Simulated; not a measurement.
**Geometry relaxation of Au (part 2 of 2)**

Au (Immm, 2 atoms in the cell); DFT PBE, scalar-relativistic, plane waves, PAW, no spin polarisation; cutoff 420 eV, 9×6×22 k-mesh, Gaussian smearing of 0.1 eV. The structure derives from a Materials Project entry. It belongs to a series of runs on one base structure; here: film's bulk on the substrate's plane, third vector and atoms relaxed.

Geometry of the input (Å; fractional positions):
```
3.9364  0.0000  0.0000
0.0000  5.5669  0.0000
-1.9682  1.3917  1.5698
Au 0.0000  0.5000  0.0000
Au 0.0000  0.0000  0.0000
```

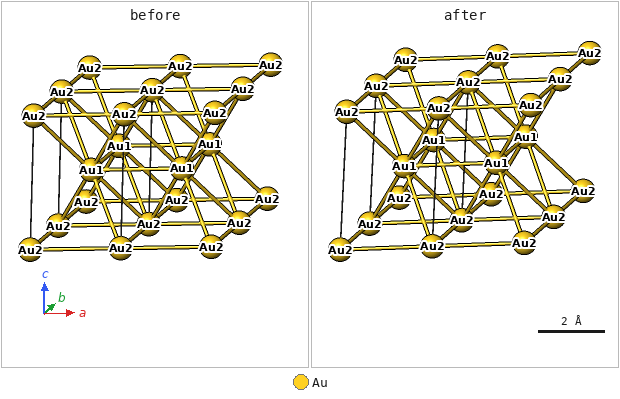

Before (left) and after (right) the relaxation, at one scale (ball-and-stick view of the reduced cell, repeated 2 × 2 × 1, seen slightly off an axis). The atoms keep their places relative to the cell (all moves are under 0.005 Å). Cell: a 2.877 → 2.919 Å (+1.5 %), b 2.877 → 2.920 Å (+1.5 %), c 4.196 → 4.311 Å (+2.7 %), α 85.0° → 82.9°, β 85.0° → 83.0°, γ 86.3° → 84.8°. Volume +4.9 %. Among the contacts that change: Au1–Au1 2.877 → 2.920 Å. The space group, which depends on the tolerance, stays Immm (No. 71). Over 2 geometry steps the energy falls by 13.6 meV per atom. All forces vanish by symmetry, so only the cell relaxes. Pressure: 8.27 GPa at the start and 1.71 GPa at the end. A last SCF at the same geometry on a re-selected plane-wave basis shifts the energy by −0.3 meV per atom. (Atoms are counted from 1 in the order of the input.)

```
basis re-selected at this cell: Δ(F+E_penalty+E_count) = -5.128e-4 eV, ΔP = -0.007 GPa vs the last step (what re-selecting the basis moved, of the pressure what is left beyond the Pulay correction that the steps carried, after the strain that the cell walked since its last selection, with what the two solves' SCF thresholds leave and, on support functions, any second-order correction that the steps lacked; it is no measure of the basis error at this ecutwfc). This SCF's stress stands 7.94e-2 GPa from its target on what of the cell is left free (relax.cell.stress_tol is 1.00e-1 GPa) and its largest allowed force component is 6.31e-30 eV/Å (relax.f_tol is 1.00e-2 eV/Å): within both
SCF converged after 5 iterations
Free energy (F): -26298.614347 eV
Harris-Foulkes:  -26298.614347 eV  (|F-HF|=0.00e0)
Internal energy: -26298.611523 eV  (E = F + TS)
E sigma→0 (E₀):  -26298.612935 eV
Entropy (-TS):   -0.002824 eV (-1.412 meV/atom)
Fermi energy:    19.162136 eV
--- Per-component energies (eV) ---
  E_band       = -464.091157
  E_kinetic    = 1208.698220
  E_local      = -3602.495495  (includes V_loc(G=0)·N_el)
  E_nonlocal   = 148.438486
  E_hartree    = 1527.118137
  E_xc         = -455.575018
  E_vxc        = -549.856289  (∫ρ·V_xc dr)
  E_paw        = -19413.402934  (= ΣΔE_a)
  E_vpaw       = -723.114965  (= ΣTr[D̂ρ^β])
  E_aug_tail   = 0.002875  (compensation charges beyond the density's cutoff)
  E_ewald      = -5711.395795
  E_smearing   = -0.002824  (= −TS)
  E_closure    = 0.000000  (closes the sum)
  Σ components = -26298.614347   (vs F -26298.614347, Δ=0.00e0)
--- Forces (eV/Å), atoms counted from 1 ---
  atom   1  Au     0.00000000    -0.00000000     0.00000000
  atom   2  Au     0.00000000    -0.00000000     0.00000000
  max |Σ_I F_I| component: 3.79e-29 eV/Å
--- Stress (GPa, compression-positive) ---
        0.350584      -0.209258       0.005400
       -0.209258       4.810050      -0.062890
        0.005400      -0.062890      -0.028816
  P = ⅓ Tr σ = 1.7106 GPa (17.106 kbar)
--- Band table (eV; the first three rows and the last of 596) ---
  k-point 0: bands = ["-86.1748", "-86.1607", "-37.7677", "-37.5991", "-37.5628", "-37.5438", "-37.5342", "-37.5222", "9.8106", "12.4913", "12.8553", "13.9249", "14.5987", "15.2479", "15.8609", "16.6011", "16.6249", "17.5065", "17.5981", "19.9595", "24.1859", "29.5595", "29.6738"]
  k-point 1: bands = ["-86.1745", "-86.1607", "-37.7664", "-37.5992", "-37.5625", "-37.5451", "-37.5374", "-37.5262", "9.9502", "12.5692", "12.9237", "13.9287", "14.5896", "15.2884", "15.8552", "16.4372", "16.6036", "17.3594", "17.3999", "19.9303", "24.7062", "29.6158", "29.7491"]
  k-point 2: bands = ["-86.1736", "-86.1608", "-37.7630", "-37.5996", "-37.5619", "-37.5492", "-37.5462", "-37.5371", "10.3572", "12.7977", "13.1227", "13.9491", "14.5534", "15.4073", "15.8454", "15.9105", "16.6183", "16.8748", "17.1009", "19.8530", "25.9729", "29.7933", "29.9434"]
  k-point 595: bands = ["-86.1675", "-86.1618", "-37.7651", "-37.6797", "-37.5852", "-37.5738", "-37.5579", "-37.5253", "12.1746", "12.5013", "13.7982", "14.5655", "14.9858", "15.5011", "16.2697", "16.4074", "16.6757", "17.2573", "18.2138", "18.3780", "22.1029", "24.6297", "31.9184"]
--- Relaxed structure (3 steps of the walk, 3 accepted, 1 SCFs on fresh bases) ---
  F+E_penalty+E_count = -26298.61434713 eV   max|allowed force component| = 6.311e-30 eV/Å   (the final SCF, on the basis selected at the relaxed cell)
  cell:  # Å, volume = 36.0769 Å³
    - [3.9364224233248564, -4.222364587047213e-8, 0.0012083943984999587]
    - [-5.971325264289217e-8, 5.566942227006205, 0.0003890395182104348]
    - [-1.9677293210317577, 1.3918452843107412, 1.6457992296363697]
  atoms:
    - { symbol: Au, position: [-6.776263578034403e-21, 0.5, 0.0] }
    - { symbol: Au, position: [0.0, 0.0, 0.0] }
```

## Trajectory as extended XYZ (Å, eV, eV/Å), 4 frames, from step=1 to step=4
```
2
Lattice="3.9364 0.0000 0.0000 0.0000 5.5669 0.0000 -1.9682 1.3917 1.5698" Properties=species:S:1:pos:R:3:forces:R:3 step=1 energy=-26298.58657 pressure_GPa=8.27
Au    0.0000    2.7835    0.0000    0.0000   0.0000   0.0000
Au    0.0000    0.0000    0.0000    0.0000   0.0000   0.0000
2
Lattice="3.9364 0.0000 0.0007 0.0000 5.5669 0.0036 -1.9679 1.3928 1.6485" Properties=species:S:1:pos:R:3:forces:R:3 step=2 energy=-26298.61379 pressure_GPa=1.60
Au    0.0000    2.7835    0.0018    0.0000   0.0000   0.0000
Au    0.0000    0.0000    0.0000    0.0000   0.0000   0.0000
2
Lattice="3.9364 0.0000 0.0012 0.0000 5.5669 0.0004 -1.9677 1.3918 1.6458" Properties=species:S:1:pos:R:3:forces:R:3 step=3 energy=-26298.61383 pressure_GPa=1.72
Au    0.0000    2.7835    0.0002    0.0000   0.0000   0.0000
Au    0.0000    0.0000    0.0000    0.0000   0.0000   0.0000
2
Lattice="3.9364 0.0000 0.0012 0.0000 5.5669 0.0004 -1.9677 1.3918 1.6458" Properties=species:S:1:pos:R:3:forces:R:3 step=4 energy=-26298.61435 pressure_GPa=1.71
Au    0.0000    2.7835    0.0002    0.0000   0.0000   0.0000
Au    0.0000    0.0000    0.0000    0.0000   0.0000   0.0000
```

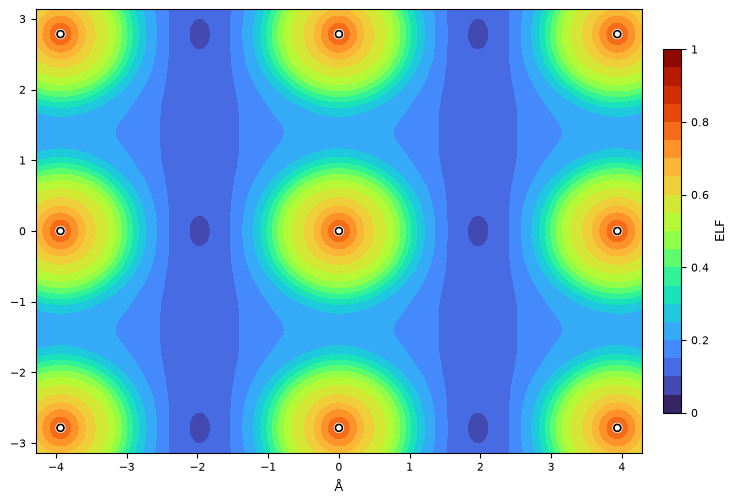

ELF on the (001) plane of the calculation cell. Circles mark the nuclei in the plane (Au). Au–Au (2.78 Å): the ELF is about 0.25 at the midpoint (no localised pair between them). The strong features right at Au lie inside the PAW spheres (semicore, d or f shells) and say nothing about bonding. In a PAW calculation such maps are meaningful between the atoms, not at the nuclei.

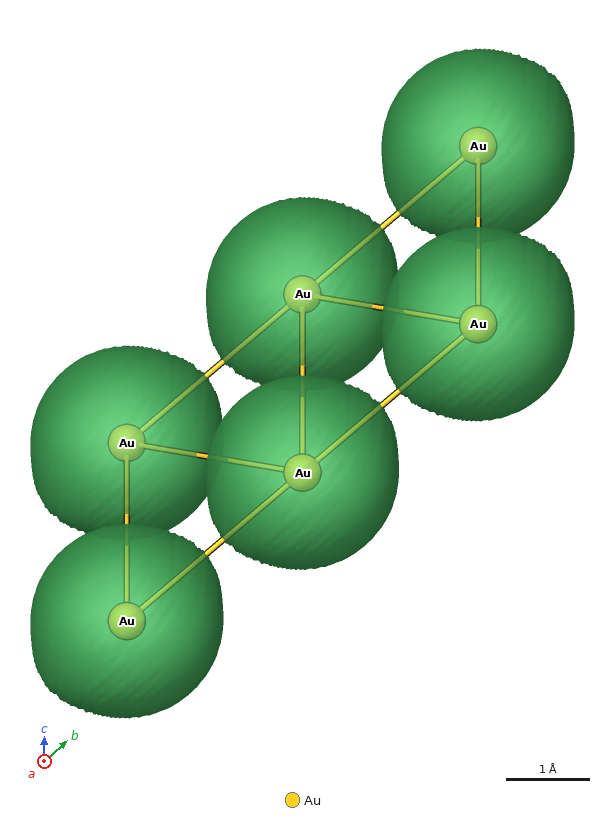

Isosurface of the valence charge density (pseudo) at 0.4 e/Å³ (green), seen along the a axis. Sticks mark near contacts. The outline is the calculation cell. At this value the density breaks into separate islands; it holds about 85 % of the electrons treated as valence (semicore included). It is pinched off along the Au–Au (2.78 Å) and Au–Au (2.92 Å) contacts. On the grid the lowest density along these lines, outside the cores, is 0.32 e/Å³ (Au–Au, 2.78 Å) and 0.27 e/Å³ (Au–Au, 2.92 Å).

## Results in brief

| quantity | value |
| --- | --- |
| outcome | converged |
| space group (tolerance 0.01 Å) | Immm (71) |
| electrons treated | 38 |
| free energy | −26298.6143 eV |
| Fermi energy | 19.162 eV |
| gap on the k-point mesh | none (metallic) |
| pressure | 1.71 GPa |
| final volume | 36.08 Å³ |
| largest force (length of the vector) at the end | under 0.001 eV/Å |
| final cell | a = 3.936 Å, b = 5.567 Å, c = 2.919 Å, α = 61.51°, β = 132.38°, γ = 90.00° |
| wall time | 14 s (CPU time 99 s) |
| peak memory | 0.78 GiB |

## Notes

The program warns: the k-point mesh lowers the symmetry that the run can use. Spin–orbit coupling is left out, which matters for Au.

Hardware used: 8 threads of Intel Xeon Platinum 8259CL (Skylake/Cascade Lake). The host was shared with other jobs. The program was a development build.
